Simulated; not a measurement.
## Al15Co: geometry relaxation (part 2 of 2)

The same run, continued: Al15Co (defect cell, 16 atoms in the cell); DFT PBE, scalar-relativistic, plane waves, PAW, spin-polarised; cutoff 420 eV, 7×7×7 k-mesh, Gaussian smearing of 0.1 eV, collinear spins. The structure derives from a Materials Project entry. It belongs to a series of runs on one base structure; here: Co on a Al site (a), charge +0, atoms relaxed at the host's cell.

Geometry of the input (Å; fractional positions):
```
-4.0416  4.0416  -4.0416
4.0416  4.0416  4.0416
4.0416  -4.0416  -4.0416
Co 0.2500  -0.0000  0.7500
Al 0.0000  0.2500  0.7500
Al 0.5000  0.0000  0.5000
Al 0.7500  0.5000  0.7500
Al 0.2500  0.2500  0.5000
Al 0.5000  0.7500  0.7500
Al 0.0000  0.5000  0.5000
Al 0.7500  0.0000  0.2500
Al 0.5000  0.2500  0.2500
Al 0.7500  0.7500  0.5000
Al 0.0000  0.0000  0.0000
Al 0.2500  0.5000  0.2500
Al -0.0000  0.7500  0.2500
Al 0.7500  0.2500  0.0000
Al 0.5000  0.5000  0.0000
Al 0.2500  0.7500  -0.0000
```

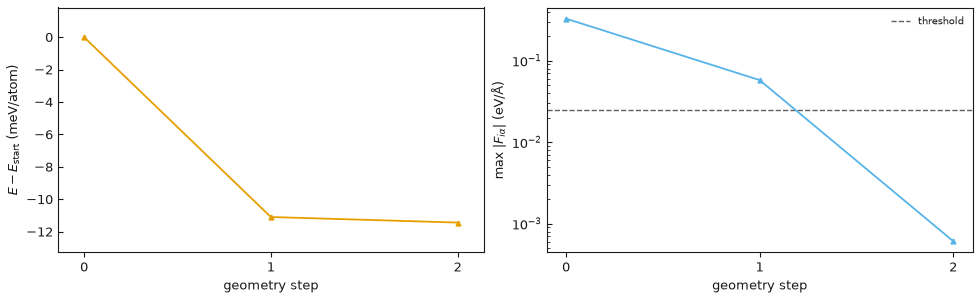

Progress of the relaxation, step by step (the first geometry is step 0 here and step 1 in the log).

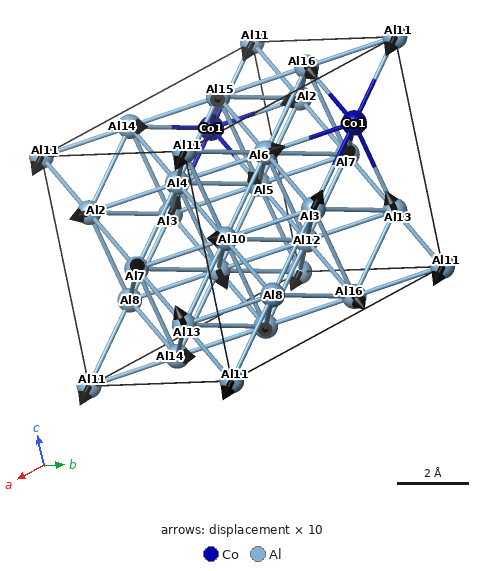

The starting structure with the displacements as black arrows, magnified 10 times (ball-and-stick view of the cell of the calculation, seen at an oblique angle). After 2 geometry steps the energy has fallen by 11.4 meV per atom. The largest force component goes from 0.33 to 0.00061 eV/Å. The largest moves, 0.065 Å, are those of 12 atoms (Al2, Al3, Al5, Al6 and others). Co stays in place. The cell stays as it was. Among the contacts that change: Co1–Al10 2.858 → 2.793 Å, Al10–Al12 2.858 → 2.923 Å, Al10–Al11 2.858 → 2.793 Å. (Atoms are counted from 1 in the order of the input.)

```
SCF converged after 9 iterations
Magnetization: -0.0000 μB (31.0000 up, 31.0000 down)
Absolute magnetization: 0.0000 μB (∫|ρ↑−ρ↓|, with the PAW one-centre terms)
Spin contamination: 0.0000 ħ² per cell (⟨S²⟩ above its minimum at these occupations)
Per-site moments (μB) at R_I (Å): [(-1.4660598591393225e-7, 1.152037677874134), (8.491364699957569e-10, 1.152037677874134), (8.491365026840293e-10, 1.1520376778741344), (3.9738133685860936e-10, 1.1791714856211606), (8.491363742589117e-10, 1.152037677874134), (8.49136481543564e-10, 1.1520376778741344), (8.491365057878551e-10, 1.1520376778741344), (3.973811683310491e-10, 1.1791714856211601), (8.491364853022869e-10, 1.152037677874134), (8.491364299332102e-10, 1.1520376778741346), (8.491365094396502e-10, 1.1520376778741344), (3.973812123815269e-10, 1.1791714856211604), (8.491364769149035e-10, 1.152037677874134), (8.491364262480441e-10, 1.1520376778741341), (8.491364506512676e-10, 1.152037677874134), (8.491363865578273e-10, 1.1520376778741346)]
Free energy (F): -13189.064038 eV
Harris-Foulkes:  -13189.064038 eV  (|F-HF|=8.92e-8)
Internal energy: -13189.024667 eV  (E = F + TS)
E sigma→0 (E₀):  -13189.044352 eV
Entropy (-TS):   -0.039371 eV (-2.461 meV/atom)
Fermi energy:    8.145689 eV
--- Per-component energies (eV) ---
  E_band       = -244.994249
  E_kinetic    = 788.972010
  E_local      = -5245.263011  (includes V_loc(G=0)·N_el)
  E_nonlocal   = 611.660996
  E_hartree    = 2391.005539
  E_xc         = -751.467299
  E_vxc        = -634.891817  (∫ρ·V_xc dr)
  E_paw        = -8527.120469  (= ΣΔE_a)
  E_vpaw       = -547.514075  (= ΣTr[D̂ρ^β])
  E_aug_tail   = 0.000051  (compensation charges beyond the density's cutoff)
  E_ewald      = -2456.812484
  E_smearing   = -0.039371  (= −TS)
  E_closure    = 0.000000  (closes the sum)
  Σ components = -13189.064038   (vs F -13189.064038, Δ=0.00e0)
--- Forces (eV/Å), atoms counted from 1 ---
  atom   1  Co     0.00000000     0.00000000    -0.00000000
  atom   2  Al     0.00061208    -0.00000000     0.00061208
  atom   3  Al    -0.00061208     0.00061208     0.00000000
  atom   4  Al     0.00000000     0.00000000    -0.00000000
  atom   5  Al     0.00000000     0.00061208     0.00061208
  atom   6  Al    -0.00061208    -0.00000000    -0.00061208
  atom   7  Al    -0.00061208    -0.00061208     0.00000000
  atom   8  Al     0.00000000    -0.00000000    -0.00000000
  atom   9  Al     0.00061208     0.00000000    -0.00061208
  atom  10  Al     0.00000000    -0.00061208     0.00061208
  atom  11  Al     0.00061208    -0.00061208    -0.00000000
  atom  12  Al    -0.00000000    -0.00000000    -0.00000000
  atom  13  Al    -0.00061208     0.00000000     0.00061208
  atom  14  Al     0.00000000     0.00061208    -0.00061208
  atom  15  Al     0.00061208     0.00061208     0.00000000
  atom  16  Al     0.00000000    -0.00061208    -0.00061208
  max |Σ_I F_I| component: 1.05e-17 eV/Å
--- Band table (eV; the first three rows and the last of 40) ---
  k-point 0 ↑: bands = ["-86.3443", "-49.6488", "-49.6488", "-49.6488", "-2.7753", "1.4652", "1.4652", "1.4652", "1.5799", "1.5799", "1.6424", "1.6424", "1.6424", "1.7140", "1.7140", "1.7140", "2.6008", "5.4540", "5.4540", "5.4540", "5.9645", "5.9645", "6.6610", "6.6610", "6.6610", "6.9477", "7.9130", "7.9130", "9.0687", "9.4569", "9.4569", "9.4569", "9.5706", "9.5706", "9.8890", "9.8890", "9.8890", "10.2928", "10.2928", "10.2928", "11.1357", "11.1357", "11.1357", "11.1647", "11.1647", "11.1647", "11.2320", "11.2320", "11.2320"]
  k-point 1 ↑: bands = ["-86.3443", "-49.6488", "-49.6488", "-49.6488", "-2.6830", "0.4825", "1.0253", "1.0406", "1.0951", "1.2865", "1.7627", "1.7636", "2.2485", "2.3130", "2.3343", "2.6986", "3.1825", "4.7140", "4.7899", "5.5155", "6.1568", "6.5328", "6.5850", "6.6414", "6.6451", "7.4688", "8.0731", "8.1136", "8.3508", "8.4106", "8.5500", "8.7730", "9.0573", "9.5338", "9.6175", "9.8205", "9.8601", "10.0371", "10.1612", "10.3158", "10.9683", "11.1833", "11.2250", "11.3620", "11.4358", "11.5896", "11.6906", "12.2618", "12.3575"]
  k-point 2 ↑: bands = ["-86.3443", "-49.6488", "-49.6488", "-49.6488", "-2.4070", "-0.4938", "0.6781", "0.6873", "0.7402", "0.9821", "2.0226", "2.0339", "3.0894", "3.1779", "3.1870", "3.5522", "3.8618", "3.9574", "4.4962", "5.6392", "6.2708", "6.3259", "6.4729", "6.5308", "6.5663", "7.1214", "7.2787", "7.3011", "7.7002", "7.7530", "8.2097", "9.1298", "9.2379", "9.2734", "9.3617", "9.4519", "9.5792", "9.8383", "10.0414", "10.2931", "10.3835", "11.4161", "11.6945", "11.6980", "11.7383", "12.1024", "12.3566", "12.3688", "12.5233"]
  k-point 19 ↓: bands = ["-86.3443", "-49.6488", "-49.6488", "-49.6488", "-1.1370", "-0.5665", "-0.5665", "-0.5170", "-0.2948", "0.1932", "3.0485", "3.2150", "3.2150", "3.5074", "4.2585", "4.3673", "4.3673", "4.8974", "6.1804", "6.1804", "6.2804", "6.3431", "6.3691", "6.8496", "6.8496", "6.9143", "7.4741", "7.4944", "7.6081", "7.6081", "7.8536", "7.8536", "8.3558", "8.4403", "8.4403", "8.5978", "8.6111", "9.1073", "9.1073", "9.3507", "9.4439", "9.7040", "9.8629", "9.8629", "10.0943", "10.1997", "11.1707", "14.6001", "14.6106"]
--- Relaxed structure (3 steps of the walk, 3 accepted, 0 SCFs on fresh bases) ---
  F+E_penalty+E_count = -13189.06403798 eV   max|allowed force component| = 6.121e-4 eV/Å
  atoms:
    - { symbol: Co, position: [0.24999999999999997, 0.0, 0.7499999999999999] }
    - { symbol: Al, position: [0.005689484701575848, 0.24431051529842415, 0.75] }
    - { symbol: Al, position: [0.4943105152984241, 0.0, 0.5056894847015758] }
    - { symbol: Al, position: [0.7499999999999999, 0.49999999999999994, 0.7499999999999999] }
    - { symbol: Al, position: [0.24999999999999997, 0.24431051529842412, 0.5056894847015758] }
    - { symbol: Al, position: [0.49431051529842407, 0.7556894847015758, 0.75] }
    - { symbol: Al, position: [0.005689484701575847, 0.5113789694031516, 0.5056894847015758] }
    - { symbol: Al, position: [0.7499999999999999, 0.0, 0.24999999999999997] }
    - { symbol: Al, position: [0.49431051529842407, 0.24431051529842412, 0.23862103059684828] }
    - { symbol: Al, position: [0.7613789694031516, 0.7556894847015758, 0.5056894847015758] }
    - { symbol: Al, position: [0.0056894847015758485, 1.734723475976807e-18, -0.005689484701575847] }
    - { symbol: Al, position: [0.24999999999999997, 0.49999999999999994, 0.24999999999999997] }
    - { symbol: Al, position: [0.005689484701575848, 0.7556894847015758, 0.2613789694031517] }
    - { symbol: Al, position: [0.7386210305968482, 0.24431051529842415, -0.005689484701575848] }
    - { symbol: Al, position: [0.4943105152984241, 0.48862103059684825, -0.0056894847015758485] }
    - { symbol: Al, position: [0.25, 0.7556894847015758, -0.005689484701575848] }
--- Löwdin populations: 16 sites ---
  site symbol       q [e]    m [muB]
     0     Co     16.5284    -0.0000
     1     Al      2.9804     0.0000
     2     Al      2.9804     0.0000
     3     Al      2.9869    -0.0000
     4     Al      2.9804     0.0000
     5     Al      2.9804     0.0000
     6     Al      2.9804     0.0000
     7     Al      2.9869    -0.0000
     8     Al      2.9804     0.0000
     9     Al      2.9804     0.0000
    10     Al      2.9804     0.0000
    11     Al      2.9869    -0.0000
    12     Al      2.9804     0.0000
    13     Al      2.9804     0.0000
    14     Al      2.9804     0.0000
    15     Al      2.9804     0.0000
  spilling = 0.012037 (of n_electrons = 62.000000)
```

**File populations.tsv**
```
# site	symbol	l	j	q_up	q_dn
# orbitals = lowdin
# n_electrons = 62.000000
# spilling = 0.012037
0	Co	0_3S	-	0.987883	0.987883
0	Co	0_4S	-	0.253838	0.253838
0	Co	1_3P	-	2.997299	2.997299
0	Co	2_3D	-	4.025185	4.025185
1	Al	0_3S	-	0.457421	0.457421
1	Al	1_3P	-	1.032774	1.032774
2	Al	0_3S	-	0.457421	0.457421
2	Al	1_3P	-	1.032774	1.032774
3	Al	0_3S	-	0.490436	0.490436
3	Al	1_3P	-	1.003000	1.003000
4	Al	0_3S	-	0.457421	0.457421
4	Al	1_3P	-	1.032774	1.032774
5	Al	0_3S	-	0.457421	0.457421
5	Al	1_3P	-	1.032774	1.032774
6	Al	0_3S	-	0.457421	0.457421
6	Al	1_3P	-	1.032774	1.032774
7	Al	0_3S	-	0.490436	0.490436
7	Al	1_3P	-	1.003000	1.003000
8	Al	0_3S	-	0.457421	0.457421
8	Al	1_3P	-	1.032774	1.032774
9	Al	0_3S	-	0.457421	0.457421
9	Al	1_3P	-	1.032774	1.032774
10	Al	0_3S	-	0.457421	0.457421
10	Al	1_3P	-	1.032774	1.032774
11	Al	0_3S	-	0.490436	0.490436
11	Al	1_3P	-	1.003000	1.003000
12	Al	0_3S	-	0.457421	0.457421
12	Al	1_3P	-	1.032774	1.032774
13	Al	0_3S	-	0.457421	0.457421
13	Al	1_3P	-	1.032774	1.032774
14	Al	0_3S	-	0.457421	0.457421
14	Al	1_3P	-	1.032774	1.032774
15	Al	0_3S	-	0.457421	0.457421
15	Al	1_3P	-	1.032774	1.032774
```

**Trajectory as extended XYZ (Å, eV, eV/Å), 3 frames, from step=1 to step=3**
```
16
Lattice="-4.0416 4.0416 -4.0416 4.0416 4.0416 4.0416 4.0416 -4.0416 -4.0416" Properties=species:S:1:pos:R:3:forces:R:3 step=1 energy=-13188.88111
Co    2.0208   -2.0208   -4.0416    0.0000   0.0000   0.0000
Al    4.0416   -2.0208   -2.0208   -0.3286   0.0000  -0.3286
Al    0.0000    0.0000   -4.0416    0.3286  -0.3286   0.0000
Al    2.0208    2.0208   -4.0416    0.0000   0.0000   0.0000
Al    2.0208    0.0000   -2.0208    0.0000  -0.3286  -0.3286
Al    4.0416    2.0208   -2.0208    0.3286   0.0000   0.3286
Al    4.0416    0.0000    0.0000    0.3286   0.3286   0.0000
Al   -2.0208    2.0208   -4.0416    0.0000   0.0000   0.0000
Al    0.0000    2.0208   -2.0208   -0.3286   0.0000   0.3286
Al    2.0208    4.0416   -2.0208    0.0000   0.3286  -0.3286
Al    0.0000    0.0000    0.0000   -0.3286   0.3286   0.0000
Al    2.0208    2.0208    0.0000    0.0000   0.0000   0.0000
Al    4.0416    2.0208    2.0208    0.3286   0.0000  -0.3286
Al   -2.0208    4.0416   -2.0208    0.0000  -0.3286   0.3286
Al    0.0000    4.0416    0.0000   -0.3286  -0.3286   0.0000
Al    2.0208    4.0416    2.0208    0.0000   0.3286   0.3286
16
Lattice="-4.0416 4.0416 -4.0416 4.0416 4.0416 4.0416 4.0416 -4.0416 -4.0416" Properties=species:S:1:pos:R:3:forces:R:3 step=2 energy=-13189.05857
Co    2.0208   -2.0208   -4.0416    0.0000   0.0000   0.0000
Al    3.9878   -2.0208   -2.0746    0.0579   0.0000   0.0579
Al    0.0538   -0.0538   -4.0416   -0.0579   0.0579   0.0000
Al    2.0208    2.0208   -4.0416    0.0000   0.0000   0.0000
Al    2.0208   -0.0538   -2.0746    0.0000   0.0579   0.0579
Al    4.0954    2.0208   -1.9670   -0.0579   0.0000  -0.0579
Al    4.0954    0.0538    0.0000   -0.0579  -0.0579   0.0000
Al   -2.0208    2.0208   -4.0416    0.0000   0.0000   0.0000
Al   -0.0538    2.0208   -1.9670    0.0579   0.0000  -0.0579
Al    2.0208    4.0954   -2.0746    0.0000  -0.0579   0.0579
Al   -0.0538    0.0538    0.0000    0.0579  -0.0579   0.0000
Al    2.0208    2.0208    0.0000    0.0000   0.0000   0.0000
Al    4.0954    2.0208    1.9670   -0.0579   0.0000   0.0579
Al   -2.0208    3.9878   -1.9670    0.0000   0.0579  -0.0579
Al   -0.0538    3.9878    0.0000    0.0579   0.0579   0.0000
Al    2.0208    4.0954    2.0746    0.0000  -0.0579  -0.0579
16
Lattice="-4.0416 4.0416 -4.0416 4.0416 4.0416 4.0416 4.0416 -4.0416 -4.0416" Properties=species:S:1:pos:R:3:forces:R:3 step=3 energy=-13189.06404
Co    2.0208   -2.0208   -4.0416    0.0000   0.0000   0.0000
Al    3.9956   -2.0208   -2.0668    0.0006   0.0000   0.0006
Al    0.0460   -0.0460   -4.0416   -0.0006   0.0006   0.0000
Al    2.0208    2.0208   -4.0416    0.0000   0.0000   0.0000
Al    2.0208   -0.0460   -2.0668    0.0000   0.0006   0.0006
Al    4.0876    2.0208   -1.9748   -0.0006   0.0000  -0.0006
Al    4.0876    0.0460    0.0000   -0.0006  -0.0006   0.0000
Al   -2.0208    2.0208   -4.0416    0.0000   0.0000   0.0000
Al   -0.0460    2.0208   -1.9748    0.0006   0.0000  -0.0006
Al    2.0208    4.0876   -2.0668    0.0000  -0.0006   0.0006
Al   -0.0460    0.0460    0.0000    0.0006  -0.0006   0.0000
Al    2.0208    2.0208    0.0000    0.0000   0.0000   0.0000
Al    4.0876    2.0208    1.9748   -0.0006   0.0000   0.0006
Al   -2.0208    3.9956   -1.9748    0.0000   0.0006  -0.0006
Al   -0.0460    3.9956    0.0000    0.0006   0.0006   0.0000
Al    2.0208    4.0876    2.0668    0.0000  -0.0006  -0.0006
```

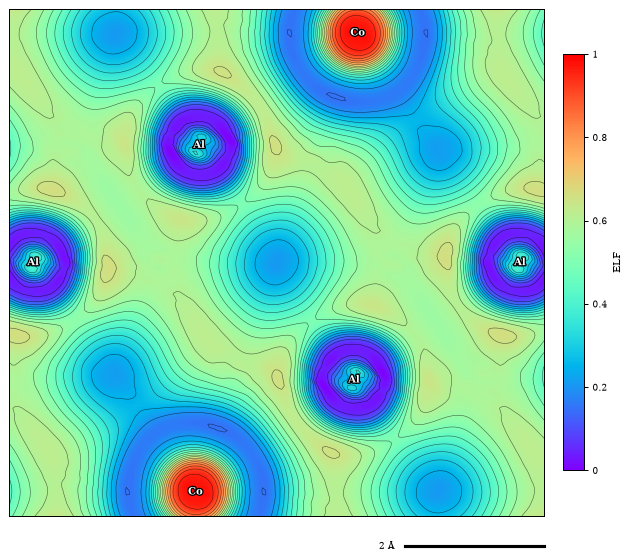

Electron localisation function on the (101̄) plane of the calculation cell. The plane passes through Co and Al nuclei. Al–Co (2.79 Å): the ELF is about 0.45 at the midpoint, as expected for metallic bonding. Al–Al (2.92 Å): the ELF is about 0.55 at the midpoint (nearly free electrons, as in a simple metal). The strong features right at Co lie inside the PAW spheres (semicore, d or f shells) and say nothing about bonding. The plotted fields are those of the smooth pseudo-waves, so they aren't physical inside the PAW spheres.

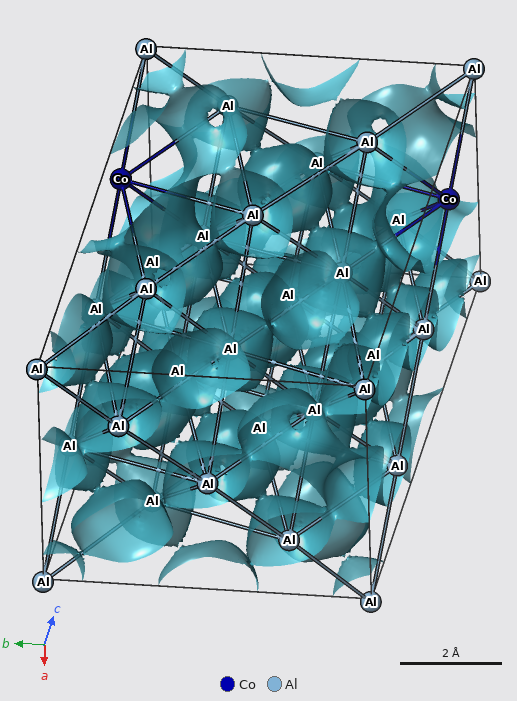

Isosurface of the ELF at 0.5 (cyan), seen at an oblique angle. Core shells and regions of very low density are left out. Sticks mark near contacts. The outline is the calculation cell. Along the contacts the grid gives the following. Al–Al (2.79 Å): the ELF peaks at about 0.65 between the atoms.

**Summary**

| quantity | value |
| --- | --- |
| outcome | converged |
| electrons treated | 62 |
| free energy | −13189.0640 eV |
| Fermi energy | 8.146 eV |
| gap on the k-point mesh | none (metallic) |
| net moment of the cell | 0.00 μB |
| integrated absolute moment | 0.00 μB |
| final volume | 264.07 Å³ |
| largest force (length of the vector) at the end | 0.001 eV/Å |
| wall time | 25 s (CPU time 93 s) |
| peak memory | 1 GiB |

**Notes**

Warnings of the run: starting moments were lost or changed.

Hardware: 4 threads of Intel Xeon 6975P-C (Granite Rapids). The machine was shared, and the program was a development build.
